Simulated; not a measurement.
```
Ni
1.0
     3.53470    0.00000    0.00000
     0.00000    3.53470    0.00000
     0.00000    0.00000    3.53470
Ni
4
Cartesian
  0.0000 0.0000 0.0000
  1.7673 1.7673 0.0000
  1.7673 0.0000 1.7673
  0.0000 1.7673 1.7673
```

Space group Fm-3m; computed pressure about −3 GPa in this cell; spin-polarised.

Theory: DFT, PBE, PAW, plane waves, scalar-relativistic.

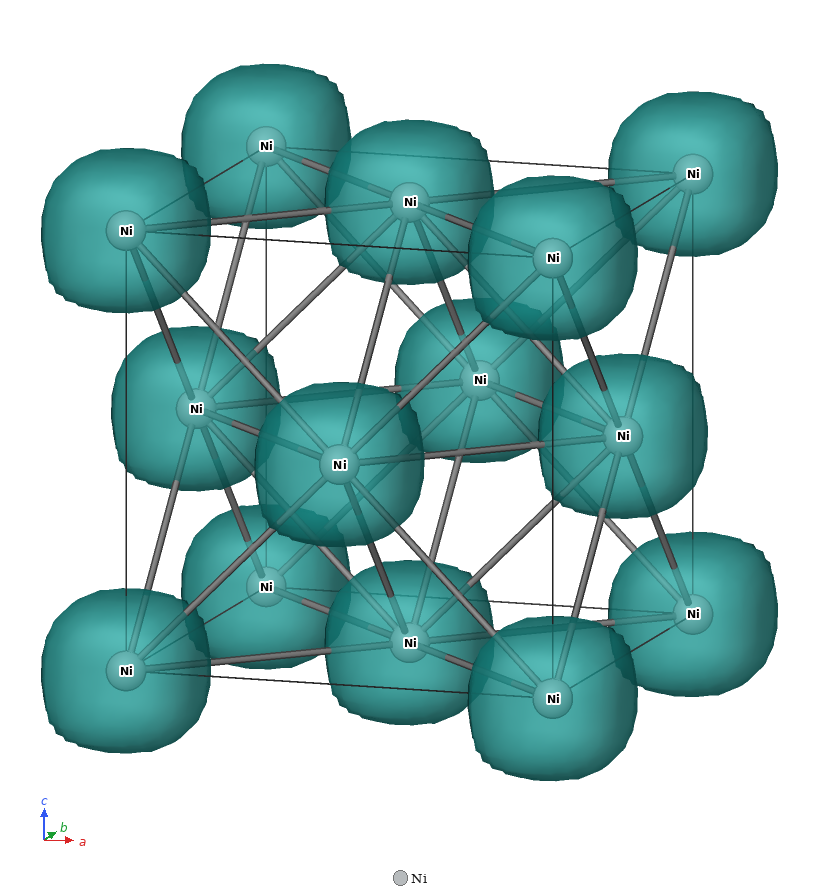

Ni. Isosurfaces of the magnetisation density (up minus down) at +0.1 (teal) and −0.1 e/Å³ (pink), seen slightly off an axis. Sticks mark near contacts.

> Where is the spin, and how is it ordered?

The largest spin moments sit on Ni: +0.7 μB (×4) in one cell of 4 atoms: parallel main moments, as the calculation's own cell holds one site of this kind. The cell of the calculation (1 atoms) carries 0.6 μB of net spin moment. Only one sign reaches the isovalue.

Cost: the run behind this took 1.4 s of wall time on 2 threads of Arm Neoverse V2, with a peak memory of 0.26 GiB. The host was shared with other jobs. The program was a development build.
